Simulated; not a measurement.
# Geometry relaxation of W (part 2 of 3)

W (slab, 16 atoms in the cell); DFT PBE+D3(BJ), scalar-relativistic, plane waves, PAW, no spin polarisation; cutoff 420 eV, 3×3×1 k-mesh, Gaussian smearing of 0.1 eV. The structure derives from an entry of the Crystallography Open Database. The input holds or restrains some coordinates. It belongs to a series of runs on one base structure; here: clean slab, lower planes held.

Geometry of the input (Å; fractional positions):
```
6.3187  0.0000  0.0000
0.0000  6.3187  0.0000
0.0000  0.0000  20.7391
W  0.2500  0.7500  0.3857
W  0.2500  0.2500  0.3857
W  0.7500  0.7500  0.3857
W  0.7500  0.2500  0.3857
W  0.5000  0.5000  0.4619
W  0.5000  0.0000  0.4619
W  0.0000  0.5000  0.4619
W  0.0000  0.0000  0.4619
W  0.7500  0.2500  0.5381
W  0.7500  0.7500  0.5381
W  0.2500  0.2500  0.5381
W  0.2500  0.7500  0.5381
W  0.0000  0.0000  0.6143
W  0.0000  0.5000  0.6143
W  0.5000  0.0000  0.6143
W  0.5000  0.5000  0.6143
```

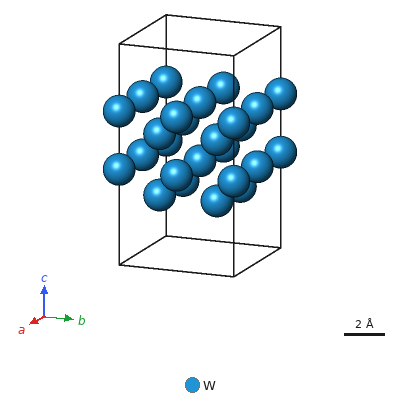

The geometry at step 5 of the log (spheres-only view of the cell of the calculation, with the vacuum cut short, seen slightly off an axis).

What the program printed, continued:
```
SCF iter   1: F=—  HF=-166143.210713 eV  |F-HF|=—  |Δ(HF+E_count)|=         —  Δρ=6.99e-4  dr2=1.03e-2  ethr=2.16e-5  p=0.032 e·Å  D=6.95e-3 V/Å  ΔV_dip=-0.14 eV  dr2_dipole=1.20e-4  V_vac-E_F(+/−)=4.01/4.15 eV  ⟨swp⟩=2.0  Hψ=662  notcnv=0  defer=26
efield: sawtooth ramp at fractional position 0.9800 (handed on by an earlier solve), width 0.0400; the density the first Hamiltonian is built on has a dipole p = 0.032 e·Å; the dipole correction subtracts the counter field D = 6.95e-3 V/Å, which shifts the + side's vacuum level by -0.14 eV against the − side's; the planar-averaged density in the ramp window peaks in size at 1.2e-6 e/Å³
preconditioner: auto → LDOS  [insulator: Δε(μ)=0.127 eV  Ē_g=4.052 eV  σ=0.100 eV  W_gap=0.62  n_scr=138 (ndim 8)  ℏωp=12.6 eV  f_vac=0.584  D(μ)=12.16/eV (n_scr^D=66)  ε∞_Penn≈10.7  β→1.0]
SCF iter   2: F=—  HF=-166143.211133 eV  |F-HF|=—  |Δ(HF+E_count)|=   4.19e-4  Δρ=6.42e-4  dr2=1.76e-2  ethr=4.59e-6  p=0.028 e·Å  D=6.02e-3 V/Å  ΔV_dip=-0.12 eV  dr2_dipole=9.81e-4  V_vac-E_F(+/−)=4.03/4.16 eV  ⟨swp⟩=2.7  Hψ=617  notcnv=0  defer=26
SCF iter   3: F=—  HF=-166143.209667 eV  |F-HF|=—  |Δ(HF+E_count)|=   1.47e-3  Δρ=1.47e-4  dr2=6.72e-4  ethr=4.59e-6  p=0.030 e·Å  D=6.64e-3 V/Å  ΔV_dip=-0.14 eV  dr2_dipole=8.99e-7  V_vac-E_F(+/−)=4.02/4.16 eV  ⟨swp⟩=2.0  Hψ=506  notcnv=0  defer=26
SCF iter   4: F=—  HF=-166143.209715 eV  |F-HF|=—  |Δ(HF+E_count)|=   4.79e-5  Δρ=4.38e-5  dr2=5.52e-5  ethr=3.00e-7  p=0.031 e·Å  D=6.67e-3 V/Å  ΔV_dip=-0.14 eV  dr2_dipole=6.63e-7  V_vac-E_F(+/−)=4.02/4.16 eV  ⟨swp⟩=3.0  Hψ=565  notcnv=0  defer=26
SCF iter   5: F=—  HF=-166143.209712 eV  |F-HF|=—  |Δ(HF+E_count)|=   3.52e-6  Δρ=1.27e-5  dr2=2.92e-6  ethr=2.46e-8  p=0.031 e·Å  D=6.67e-3 V/Å  ΔV_dip=-0.14 eV  dr2_dipole=7.58e-7  V_vac-E_F(+/−)=4.02/4.16 eV  ⟨swp⟩=2.7  Hψ=569  notcnv=0  defer=26
SCF iter   6: F=-166143.209712 eV  HF=-166143.209713 eV  |F-HF|=5.43e-7  |Δ(HF+E_count)|=   8.24e-7  Δρ=4.67e-6  dr2=9.54e-7  ethr=7.37e-10  p=0.031 e·Å  D=6.69e-3 V/Å  ΔV_dip=-0.14 eV  dr2_dipole=5.97e-8  V_vac-E_F(+/−)=4.02/4.16 eV  ⟨swp⟩=21.0  Hψ=3894  notcnv=0
SCF 4 converged in 6 iterations: F = -166143.209712 eV  dr2 = 9.54e-7
relax step   4: F+E_penalty+E_count = -166143.20971214 eV  Δ(F+E_penalty+E_count) = -4.655e-3 eV  max|allowed force component| = 3.376e-2 eV/Å  Δτ_max = 0.0111 Å  (6 SCF iters, dr2 threshold 1.65e-6 eV, accepted)
SCF iter   1: F=—  HF=-166143.209942 eV  |F-HF|=—  |Δ(HF+E_count)|=         —  Δρ=3.13e-4  dr2=5.30e-3  ethr=6.21e-6  p=0.031 e·Å  D=6.69e-3 V/Å  ΔV_dip=-0.14 eV  dr2_dipole=1.28e-3  V_vac-E_F(+/−)=4.02/4.15 eV  ⟨swp⟩=2.0  Hψ=635  notcnv=0  defer=2
efield: sawtooth ramp at fractional position 0.9800 (handed on by an earlier solve), width 0.0400; the density the first Hamiltonian is built on has a dipole p = 0.031 e·Å; the dipole correction subtracts the counter field D = 6.69e-3 V/Å, which shifts the + side's vacuum level by -0.14 eV against the − side's; the planar-averaged density in the ramp window peaks in size at 1.1e-6 e/Å³
preconditioner: auto → LDOS  [insulator: Δε(μ)=0.124 eV  Ē_g=4.057 eV  σ=0.100 eV  W_gap=0.61  n_scr=138 (ndim 8)  ℏωp=12.6 eV  f_vac=0.584  D(μ)=12.23/eV (n_scr^D=66)  ε∞_Penn≈10.7  β→1.0]
SCF iter   2: F=—  HF=-166143.210049 eV  |F-HF|=—  |Δ(HF+E_count)|=   1.07e-4  Δρ=2.81e-4  dr2=4.72e-3  ethr=2.37e-6  p=0.031 e·Å  D=6.84e-3 V/Å  ΔV_dip=-0.14 eV  dr2_dipole=1.58e-4  V_vac-E_F(+/−)=4.01/4.16 eV  ⟨swp⟩=2.0  Hψ=582  notcnv=0  defer=2
SCF iter   3: F=—  HF=-166143.209708 eV  |F-HF|=—  |Δ(HF+E_count)|=   3.42e-4  Δρ=3.34e-5  dr2=2.81e-5  ethr=2.11e-6  p=0.031 e·Å  D=6.75e-3 V/Å  ΔV_dip=-0.14 eV  dr2_dipole=1.48e-6  V_vac-E_F(+/−)=4.02/4.16 eV  ⟨swp⟩=2.0  Hψ=484  notcnv=0  defer=2
SCF iter   4: F=—  HF=-166143.209815 eV  |F-HF|=—  |Δ(HF+E_count)|=   1.07e-4  Δρ=1.55e-5  dr2=6.92e-6  ethr=1.25e-8  p=0.031 e·Å  D=6.72e-3 V/Å  ΔV_dip=-0.14 eV  dr2_dipole=7.83e-8  V_vac-E_F(+/−)=4.02/4.16 eV  ⟨swp⟩=3.0  Hψ=578  notcnv=0  defer=2
SCF iter   5: F=—  HF=-166143.209815 eV  |F-HF|=—  |Δ(HF+E_count)|=   1.57e-7  Δρ=4.81e-6  dr2=3.83e-7  ethr=3.09e-9  p=0.031 e·Å  D=6.71e-3 V/Å  ΔV_dip=-0.14 eV  dr2_dipole=9.62e-10  V_vac-E_F(+/−)=4.02/4.16 eV  ⟨swp⟩=2.0  Hψ=509  notcnv=0  defer=2
SCF iter   6: F=-166143.209815 eV  HF=-166143.209815 eV  |F-HF|=2.60e-8  |Δ(HF+E_count)|=   1.54e-7  Δρ=1.31e-6  dr2=4.53e-8  ethr=4.46e-11  p=0.031 e·Å  D=6.71e-3 V/Å  ΔV_dip=-0.14 eV  dr2_dipole=3.72e-9  V_vac-E_F(+/−)=4.02/4.16 eV  ⟨swp⟩=18.3  Hψ=3617  notcnv=0
SCF 5 converged in 6 iterations: F = -166143.209815 eV  dr2 = 4.53e-8
relax step   5: F+E_penalty+E_count = -166143.20981484 eV  Δ(F+E_penalty+E_count) = -1.027e-4 eV  max|allowed force component| = 1.302e-2 eV/Å  Δτ_max = 0.0038 Å  (6 SCF iters, accepted)
```

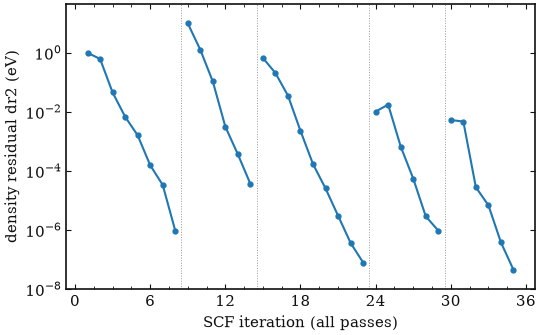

Convergence of the self-consistent field: density residual dr2 against the SCF iteration. The dotted lines part the SCF passes of the relaxation: geometry steps, rejected trials and re-solves on a re-selected basis. The 5 passes take 6 to 9 iterations each, 35 in all.

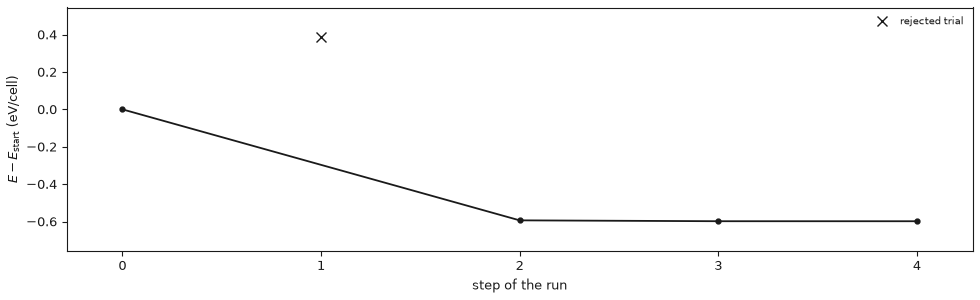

Progress of the restrained relaxation, step by step (the first geometry is step 0 here and step 1 in the log).

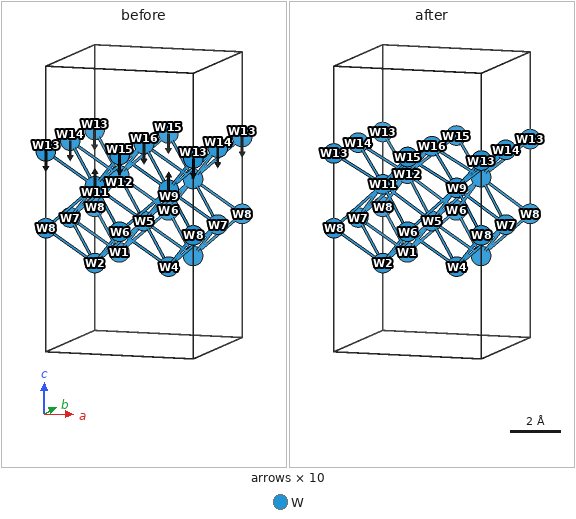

Before (left) and after (right) the restrained relaxation, at one scale (ball-and-stick view of the cell of the calculation, with the vacuum cut short, seen slightly off an axis). The black arrows give the displacements, magnified 10 times. The largest moves, 0.085 Å, are those of W13, W14, W15 and W16. The lattice vectors keep their values. Distances before and after: W10–W13 2.736 → 2.646 Å, W5–W10 2.736 → 2.781 Å. Among the angles that change: W9–W16–W12 109.5° → 115.2°, W9–W16–W10 70.5° → 73.3°. Over 4 geometry steps the energy falls by 0.599 eV per cell of the calculation. The largest force component left free by the constraints goes from 2.1 to 0.013 eV/Å. The line search rejected the trial step at point 1 (counted from 0) and went back. (Atoms are counted from 1 in the order of the input.)

```
WARN: The output density's exchange-correlation potential varies sharply where the density is thin. Do not read a vacuum level from v_tot or v_xc, or from such a field of the output density. On a cell that repeats whose density bears no net charge and no dipole along the vacuum's axis use v_es (v_loc + v_h of the components); under efield.dipole_correction with no amplitude use v_es + v_field, which holds any external_charges[].barrier, or the levels of the report's work_function block, which leave it out; under a non-zero efield.amplitude the vacuum is tilted and has no level; on a cell that repeats and bears such a dipole with no correction it is tilted too, and efield.dipole_correction with no amplitude gives each side of its ramp a level where efield: is served; in a cell that repeats whose density bears a net charge (total_charge, or a fill off its count) it is curved and has none; of a slab under crystal.periodic whose density bears no net charge use v_es, which has a level on each side, short of where the two are joined; of another it falls or rises all the way out and has none; of a slab beside external_charges read slab_vacuum_level instead, which it has where they leave it neutral. The grid or the basis barely resolves most such structure, and the values can differ between equally converged runs; as a rule a tighter scf.convergence.dr2_threshold does not remove it. Where the density itself ripples (under the LDA too) a higher basis.ecutwfc lessens it. The files hold the spikes' plane waves up to the density's cutoff. Files: v_tot_of_output_density and the like, and their columns of v_z.tsv (output.write_potential); v_xc_of_output_density and the like, and their columns of v_comp_z.tsv (output.write_potential_components). Measured: with its Gaussian average of σ = 0.25 Å subtracted twice, the exchange-correlation potential is over 0.1 eV at 433 of the grid points where the equally averaged density (valence and model cores) is under 1e-3 e/Å³, and 0.228 eV at the most among them, at an averaged density of 4.5e-8 e/Å³. See output.write_potential in the manual, Limitations
SCF converged after 6 iterations
Free energy (F): -166143.209815 eV
Harris-Foulkes:  -166143.209815 eV  (|F-HF|=2.60e-8)
Internal energy: -166143.148887 eV  (E = F + TS)
E sigma→0 (E₀):  -166143.179351 eV
Entropy (-TS):   -0.060928 eV (-3.808 meV/atom)
Fermi energy:    4.120427 eV
Dipole field:    D = 0.006667 V/Å  (p = 0.030508 e·Å, saw-weighted, corrected)
Work function:   Φ+ = 4.0175 eV   Φ− = 4.1558 eV
Levels:          The Fermi level and band energies are counted from a zero that moves with the ramp; work functions are not
--- Per-component energies (eV) ---
  E_band       = -5326.951908
  E_kinetic    = 7157.478873
  E_local      = -203132.151862  (includes V_loc(G=0)·N_el)
  E_nonlocal   = 31.305159
  E_hartree    = 98200.043096
  E_xc         = -4241.873230
  E_vxc        = -3782.187192  (∫ρ·V_xc dr)
  E_paw        = -137002.252186  (= ΣΔE_a)
  E_vpaw       = -2001.461367  (= ΣTr[D̂ρ^β])
  E_aug_tail   = -0.000937  (compensation charges beyond the density's cutoff)
  E_efield     = 0.000102  (sawtooth field / dipole correction)
  E_vefield    = 0.003738  (∫n·V_field dr)
  E_ewald      = 72851.011604
  E_disp       = -6.709506  (pairwise vdW)
  E_smearing   = -0.060928  (= −TS)
  E_closure    = 0.000000  (closes the sum)
  Σ components = -166143.209815   (vs F -166143.209815, Δ=0.00e0)
--- Forces (eV/Å), atoms counted from 1 ---
  atom   1  W      0.00000000     0.00000000     1.82976846
  atom   2  W      0.00000000     0.00000000     1.82976846
  atom   3  W      0.00000000     0.00000000     1.82976846
  atom   4  W      0.00000000     0.00000000     1.82976846
  atom   5  W     -0.00000000     0.00000000    -1.84506366
  atom   6  W     -0.00000000     0.00000000    -1.84506366
  atom   7  W     -0.00000000     0.00000000    -1.84506366
  atom   8  W     -0.00000000     0.00000000    -1.84506366
  atom   9  W      0.00000000     0.00000000     0.01301810
  atom  10  W      0.00000000     0.00000000     0.01301810
  atom  11  W      0.00000000     0.00000000     0.01301810
  atom  12  W      0.00000000     0.00000000     0.01301810
  atom  13  W      0.00000000     0.00000000     0.00231744
  atom  14  W      0.00000000     0.00000000     0.00231744
  atom  15  W      0.00000000     0.00000000     0.00231744
  atom  16  W      0.00000000     0.00000000     0.00231744
  max |Σ_I F_I| component: 1.61e-4 eV/Å
--- Band table (eV) ---
  k-point 0: bands = ["-69.6640", "-69.5948", "-69.5948", "-69.5856", "-69.5782", "-69.5599", "-69.5599", "-69.5511", "-69.5184", "-69.5001", "-69.5001", "-69.4904", "-69.4672", "-69.4672", "-69.4580", "-69.3966", "-34.4675", "-34.4675", "-34.4652", "-34.4652", "-34.4265", "-34.4265", "-34.1642", "-34.1286", "-34.1286", "-34.1007", "-34.1007", "-34.0972", "-34.0972", "-34.0788", "-34.0688", "-34.0688", "-33.9126", "-33.9086", "-33.8518", "-33.8518", "-33.7981", "-33.7507", "-33.7475", "-33.7475", "-33.7313", "-33.6974", "-33.6974", "-33.6587", "-33.6587", "-33.6138", "-33.6138", "-33.6016", "-33.6016", "-33.5754", "-33.5754", "-33.5699", "-33.5699", "-33.4768", "-33.4768", "-33.4128", "-33.3606", "-33.3606", "-33.3037", "-33.3037", "-33.2779", "-33.2779", "-33.2650", "-33.2650", "-4.1969", "-1.8435", "-1.3774", "-1.3774", "-1.2663", "-1.2663", "-0.9269", "-0.8576", "-0.7807", "-0.5126", "0.0415", "0.0415", "0.1951", "0.1951", "0.2097", "0.6764", "0.9532", "0.9532", "1.3703", "1.3969", "1.4854", "1.4854", "1.6296", "1.6296", "1.7181", "1.7181", "1.8418", "1.8418", "1.8601", "1.8601", "2.8815", "2.8815", "3.3241", "3.3241", "3.4152", "3.4152", "3.4418", "3.5622", "3.5622", "3.6069", "3.7208", "3.7208", "3.7315", "3.8188", "3.8188", "3.9743", "3.9743", "4.0091", "4.4573", "4.4573", "5.0194", "5.0209", "5.0209", "5.3851", "5.3851", "5.6524", "5.6524", "5.7193", "5.7749", "5.7749", "5.9736", "5.9736", "6.1456", "6.1937", "6.7463", "6.7463", "6.7850", "6.7850", "6.8652", "6.8652", "6.9312"]
```

Time and hardware: a run of the PBE+D3(BJ) relaxation behind this (16 atoms in its input) took 25 s of wall time on 4 threads of Intel Xeon 6975P-C (Granite Rapids), with a peak memory of 1.7 GiB. The command was `dft run input.yaml --threads 4 --pin off --max-ram 10240MiB --backend cpu --events-out ev --progress --plain --runs-dir out`. The host was shared, and the program was a development build.
